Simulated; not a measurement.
**NaIrO3: density, localisation and related maps**

```yaml
crystal:
  lattice:
    - [3.05757, 0.00000, 0.00000]
    - [0.00000, 10.01857, 0.00000]
    - [0.00000, 0.00000, 7.09600]
  atoms:
    - { symbol: Na, position: [0.00000, 0.75081, 0.75000] }
    - { symbol: Na, position: [0.50000, 0.25081, 0.75000] }
    - { symbol: Na, position: [0.00000, 0.24919, 0.25000] }
    - { symbol: Na, position: [0.50000, 0.74919, 0.25000] }
    - { symbol: Ir, position: [0.00000, 0.50000, 0.00000] }
    - { symbol: Ir, position: [0.50000, 0.00000, 0.00000] }
    - { symbol: Ir, position: [0.00000, 0.50000, 0.50000] }
    - { symbol: Ir, position: [0.50000, 0.00000, 0.50000] }
    - { symbol: O, position: [0.00000, 0.42589, 0.75000] }
    - { symbol: O, position: [0.50000, 0.92589, 0.75000] }
    - { symbol: O, position: [0.00000, 0.57411, 0.25000] }
    - { symbol: O, position: [0.50000, 0.07411, 0.25000] }
    - { symbol: O, position: [0.00000, 0.11589, 0.94162] }
    - { symbol: O, position: [0.50000, 0.61589, 0.94162] }
    - { symbol: O, position: [0.00000, 0.88411, 0.05838] }
    - { symbol: O, position: [0.50000, 0.38411, 0.05838] }
    - { symbol: O, position: [0.00000, 0.11589, 0.55838] }
    - { symbol: O, position: [0.50000, 0.61589, 0.55838] }
    - { symbol: O, position: [0.00000, 0.88411, 0.44162] }
    - { symbol: O, position: [0.50000, 0.38411, 0.44162] }
```

Space group Cmcm; a structure from a database of computed crystals, not necessarily the ambient phase; changed on purpose from its base cell (volume × 0.97, shape and atoms relaxed); computed pressure about 3 GPa in this cell; computed without spin polarisation.

Method: DFT PBEsol, scalar-relativistic, plane waves, PAW.

The density is the valence pseudo-density of a PAW calculation; it isn't the true density close to the nuclei.

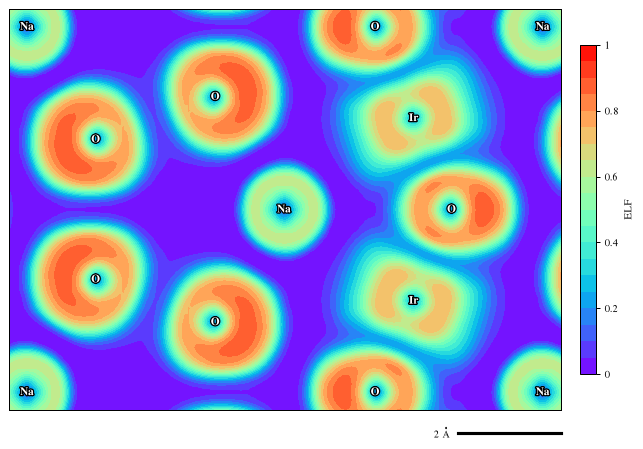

Figure 1. ELF on the (100) plane of the conventional cell.

**Describe what can be read from this map.**

Atoms in the plane: Na, Ir and O.
Ir–O (1.92 Å): the ELF peaks at about 0.80 in the valence shell of O, 0.6 Å from its nucleus, and is about 0.20 at the midpoint; no localised pair shows between them.
Na–O (2.56 Å): the ELF is about 0.05 at the midpoint (no localised pair shows between them).
The features right at Na and Ir lie inside the PAW spheres, where the map follows smoothed inner orbitals and isn't to be read closely.

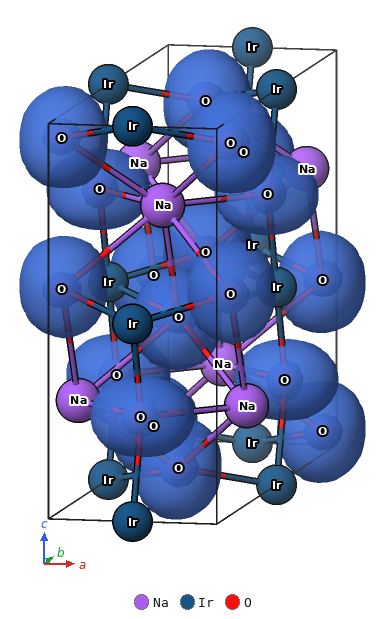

Figure 2. Isosurface of the electron localisation function at 0.65 (blue), seen slightly off an axis. Core shells and regions of very low density are left out. Sticks mark near contacts.

**Where are the electrons localised?**

The surface consists of twelve regions wrapped around O (the valence shell of each), counted in one cell of 20 atoms. Regions shared between cells count once. Profiles from the grid: Na–O (2.33 Å): the ELF is about 0.10 at the midpoint (no shared electron pair shows on this line).

**Does the calculation make it a metal, or give it a gap?**

It has no gap at the Fermi level in this calculation; for some compounds with open d or f shells that is a failure of the functional, or of the magnetic order tried, and not a property.

A run of the PBEsol fixed-volume relaxation behind this (10 atoms in its input) took 3 min (wall time) on 2 threads of Intel Xeon Platinum 8259CL (Skylake/Cascade Lake), with a peak memory of 1 GiB. Command: `dft run input.yaml --threads 2 --pin off --max-ram 5120MiB --backend cpu --events-out ev --progress --plain --runs-dir out`. The host was shared, so the time is rough. The program was a development build.
